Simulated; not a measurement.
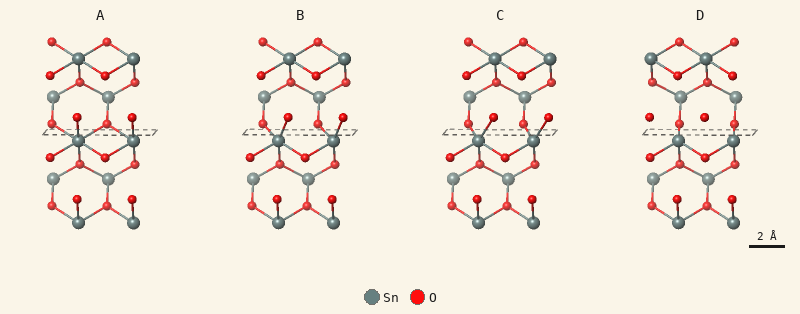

A scan of crystalline SnO₂ (P4_2/mnm) along one coordinate. The picture is a ball-and-stick view of the layers on both sides of the dashed plane, seen from the side, nearly along that plane.

Computed with an electronic-structure code, DFT PBE, scalar-relativistic, plane waves, PAW. Settings: plane-wave cutoff 420 eV; k-point mesh 6 × 8 × 3; occupations gaussian; smearing width 0.05 eV; no spin polarisation. Energies (free energies at the smearing named) are counted from the relaxed crystal.

What is being scanned?

Answer. The crystal above a cut along the (1 0 0) plane of the conventional cell (between a plane of Sn below and one of O above, 0.93 Å apart) is slid rigidly by fractions of an in-plane lattice vector 3.24 Å long (a generalised stacking fault). In the frames the slip is 0.00 (A), 0.20 (B), 0.30 (C), 0.50 (D). One cut stands in each cell, which starts 9.7 Å high; nothing is relaxed, and the dashed outline marks the cut. Their energies are 0 mJ/m², 2742 mJ/m², 7337 mJ/m², 16281 mJ/m².

Run times: 6 of the runs behind this (PBE single point; inputs of 12 atoms) took 4.8 to 15 s of wall time each (median 12 s), on 2 threads of AMD EPYC 9R45 (Zen 5). The hosts were shared, so the times are rough. The program was a development build.
